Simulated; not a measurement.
Single-point calculation, with input and output: HfSi$_{2}$

- system: HfSi$_{2}$ (Cmcm, 6 atoms in the cell)
- method: DFT, PBE, paw_fr, spin-orbit coupling

The structure derives from an entry of the Crystallography Open Database. The run did not end well. Figures and captions count atoms from 1; the log counts them from 0 in places.

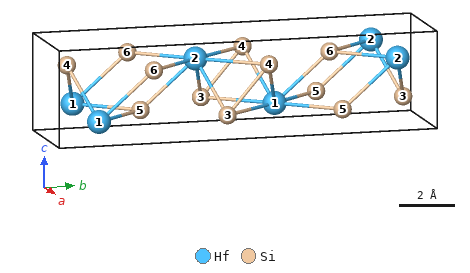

The structure as given in the input (ball-and-stick view of the cell 2 times as large as that of the calculation, set on its symmetry axes, seen slightly off an axis; atoms are numbered from 1 in the order of the input).

### The input
```yaml
crystal:
  lattice:
    - [1.8254105078, -7.1897352653, 0.0]
    - [1.8254105078, 7.1897352653, 0.0]
    - [0.0, 0.0, 3.6337613821]
  atoms:
    - { symbol: Hf, position: [0.8951297948, 0.1048702052, 0.25] }
    - { symbol: Hf, position: [0.1048702052, 0.8951297948, 0.75] }
    - { symbol: Si, position: [0.5548844136, 0.4451155864, 0.25] }
    - { symbol: Si, position: [0.4451155864, 0.5548844136, 0.75] }
    - { symbol: Si, position: [0.2502423404, 0.7497576596, 0.25] }
    - { symbol: Si, position: [0.7497576596, 0.2502423404, 0.75] }
basis:
  ecutwfc: 420
kpoints:
  mp_grid: { grid: [10, 10, 10] }
hamiltonian:
  xc: pbe
  pseudopotentials: { kind: paw_fr }
scf:
  occupations: { method: gaussian, width: 0.1 }
output:
  forces: true
  eigenvalues: true
  stress: true
magnetization:
  noncollinear: true
  spin_orbit: true
```

Run as:
```bash
dft run input.yaml --threads 2 --pin off --max-ram 5120MiB --backend cpu --events-out ev --progress --plain --runs-dir out
```

### Output
```
basis.fft_grid_basis auto: the FFT boxes are laid along the combinations [[1, 1, 0], [0, 1, 0], [0, 0, 1]] of the cell's own vectors, 3.651, 7.418 and 3.634 Å long. The dense box has 25×50×25 points. Along the cell's own vectors, as sized, it would have 50×50×25, 2.00 times as many. Of the 8 symmetry operations that the crystal satisfies within crystal.symmetry.tolerance (time reversal apart; of a slab, those that keep its plane) the dense box along the cell's own vectors carries 8, and the one as laid loses 4 of those. basis.fft_grid_basis: typed keeps the cell's own vectors: state it where this run's energies or levels are differenced outside the engine with another run's, or held beside a run that keeps those vectors.
Engine: dft, aarch64-unknown-linux-gnu
Pseudopotentials: kind: paw_fr
Pseudopotential: Hf, paw_fr, valence charge 26, recommended cutoff 420 eV (normal), Hf.paw#standard-fr
Pseudopotential: Si, paw_fr, valence charge 4, recommended cutoff 420 eV (normal), Si.paw#standard-fr
Functional definition: PBE
  parameter kappa = 0.804
  parameter beta = 0.06672455060314922
  exchange = pbe_x(kappa = kappa, mu = beta*pi^2/3)
  correlation = pbe_c(beta = beta)
non-collinear run that drives no moment, with spin-orbit: no starting moment large enough to seed its density (crystal.atoms[].spin), no starting occupations that ask for one, no magnetisation constraint and no magnetic field, so the semilocal B_xc is pinned to zero
Crystal: 6 atoms, lattice volume = 95.381 Å³
Basis set: ecut = 420 eV, 1863 PW (Γ), FFT grids on a1+a2, a2, a3, exchange–correlation on 50×100×50 points (8 copies of the dense FFT grid, shifted against one another)
Bands: 82, of which v1, the nominal top of the filled ones, is band 68 counted from 1 (67 counted from 0)
Symmetry: 8 space group operations + 8 with time reversal
Magnetic group: BNS 63.458 (UNI 556), of the structure as read, at distance tolerance 4.6e-5 Å
k-points: 186 of 1000
Projection manifold: j_resolved (fully-relativistic pseudo-atomic orbitals)
Non-local potential: Hf, projectors of the file, l = 0: 3, l = 1: 4, l = 2: 4, l = 3: 6
Non-local potential: Si, projectors of the file, l = 0: 2, l = 1: 4, l = 2: 4
PAW form: soft (Blöchl's): semilocal exchange-correlation on the pseudo side does not see the compensation charge
PAW one-centre angular grid: Hf, 590 points (default); XC on 64 Gauss nodes
PAW one-centre angular grid: Si, 110 points (default); XC on 64 Gauss nodes
Initial density: superposition of atomic densities (chi_scale 0.1, normalization cell, long waves kept (reshape's long-wave potential 0.07 eV rms))
Initial wavefunctions: pseudopotential atomic-orbital guess
Functional: x = pbe(κ = 0.804, μ = 0.2195149727645171), c = pbe(β = 0.06672455060314922)
SCF iter   1: F=—  HF=-34027.043219 eV  |F-HF|=—  |Δ(HF+E_count)|=         —  Δρ=3.59e-2  dr2=2.47e0  dr2_m=0.00e0 (ungated)  ethr=3.10e-3  |M|=0.00e0 ∫|m|=0.00e0 μB  |m|>n=0.0e0 m-floor=0.0e0 τ_xc=0.0e0  β_m=0.30  ⟨swp⟩=5.8  Hψ=34139  notcnv=0  defer=2
preconditioner: auto → Kerker (q_TF=auto, 2.579 Å⁻¹)  [metal: Δε(μ)=0.011 eV  Ē_g=13.500 eV  σ=0.100 eV  W_gap=0.06  n_scr=30 (ndim 8)  ℏωp=29.5 eV  f_vac=0.000  D(μ)=1.08/eV (n_scr^D=2)]
spin=Noncollinear: Kerker preconditioning applied to the charge; magnetization (m_x, m_y, m_z) channels mix plain (no charge-response kernel on spin).
SCF iter   2: F=—  HF=-34026.863951 eV  |F-HF|=—  |Δ(HF+E_count)|=   1.79e-1  Δρ=2.76e-2  dr2=1.54e0  dr2_m=0.00e0 (ungated)  ethr=3.10e-3  |M|=0.00e0 ∫|m|=0.00e0 μB  |m|>n=0.0e0 m-floor=0.0e0 τ_xc=0.0e0  β_m=0.63  ⟨swp⟩=1.0  Hψ=8928  notcnv=0  defer=6
SCF iter   3: F=—  HF=-34026.583415 eV  |F-HF|=—  |Δ(HF+E_count)|=   2.81e-1  Δρ=3.80e-3  dr2=2.29e-2  dr2_m=0.00e0 (ungated)  ethr=2.26e-3  |M|=0.00e0 ∫|m|=0.00e0 μB  |m|>n=0.0e0 m-floor=0.0e0 τ_xc=0.0e0  β_m=0.80  ⟨swp⟩=2.4  Hψ=9623  notcnv=0  defer=6
SCF iter   4: F=—  HF=-34026.578791 eV  |F-HF|=—  |Δ(HF+E_count)|=   4.62e-3  Δρ=1.44e-3  dr2=3.17e-3  dr2_m=0.00e0 (ungated)  ethr=3.37e-5  |M|=0.00e0 ∫|m|=0.00e0 μB  |m|>n=0.0e0 m-floor=0.0e0 τ_xc=0.0e0  β_m=0.74  ⟨swp⟩=2.3  Hψ=14498  notcnv=0  defer=1232
SCF iter   5: F=—  HF=-34026.578238 eV  |F-HF|=—  |Δ(HF+E_count)|=   5.53e-4  Δρ=6.37e-4  dr2=5.93e-4  dr2_m=0.00e0 (ungated)  ethr=4.67e-6  |M|=0.00e0 ∫|m|=0.00e0 μB  |m|>n=0.0e0 m-floor=0.0e0 τ_xc=0.0e0  β_m=0.66  ⟨swp⟩=2.0  Hψ=12738  notcnv=0  defer=1232
SCF iter   6: F=—  HF=-34026.577841 eV  |F-HF|=—  |Δ(HF+E_count)|=   3.97e-4  Δρ=3.34e-4  dr2=1.55e-4  dr2_m=0.00e0 (ungated)  ethr=8.71e-7  |M|=0.00e0 ∫|m|=0.00e0 μB  |m|>n=0.0e0 m-floor=0.0e0 τ_xc=0.0e0  β_m=0.83  ⟨swp⟩=2.0  Hψ=13200  notcnv=0  defer=1232
SCF iter   7: F=—  HF=-34026.577819 eV  |F-HF|=—  |Δ(HF+E_count)|=   2.13e-5  Δρ=7.85e-5  dr2=8.92e-6  dr2_m=0.00e0 (ungated)  ethr=2.27e-7  |M|=0.00e0 ∫|m|=0.00e0 μB  |m|>n=0.0e0 m-floor=0.0e0 τ_xc=0.0e0  β_m=0.91  ⟨swp⟩=2.4  Hψ=10765  notcnv=0  defer=1232
SCF iter   8: F=—  HF=-34026.577816 eV  |F-HF|=—  |Δ(HF+E_count)|=   3.49e-6  Δρ=1.39e-5  dr2=2.17e-7  dr2_m=0.00e0 (ungated)  ethr=1.31e-8  |M|=0.00e0 ∫|m|=0.00e0 μB  |m|>n=0.0e0 m-floor=0.0e0 τ_xc=0.0e0  β_m=0.96  ⟨swp⟩=2.0  Hψ=13365  notcnv=0  defer=1248
```

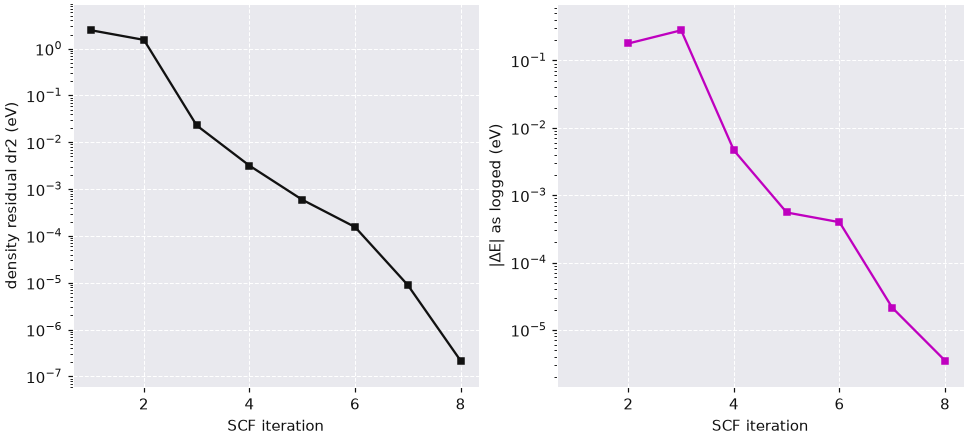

Convergence of the self-consistent field: density residual dr2 and size of the energy change against the SCF iteration. The run ended after 8 iterations.

```
Error: SIGTERM received: cancelled by the caller after 8 completed SCF iterations
```

### What the run reported

- outcome: stopped at the time limit
- space group (tolerance 0.01 Å): Cmcm (63)
- hardware: 2 threads of Arm Neoverse V1, 24 GiB of memory available, shared host
- wall time: 1.9 min (CPU time 3.9 min)
- peak memory: 2 GiB

### Diagnosis

Settings chosen away from the usual ones: hamiltonian.pseudopotentials set to {"kind": "paw_fr"}; magnetization set to {"noncollinear": true, "spin_orbit": true}. The run was cut off by its time limit, so the output is incomplete.
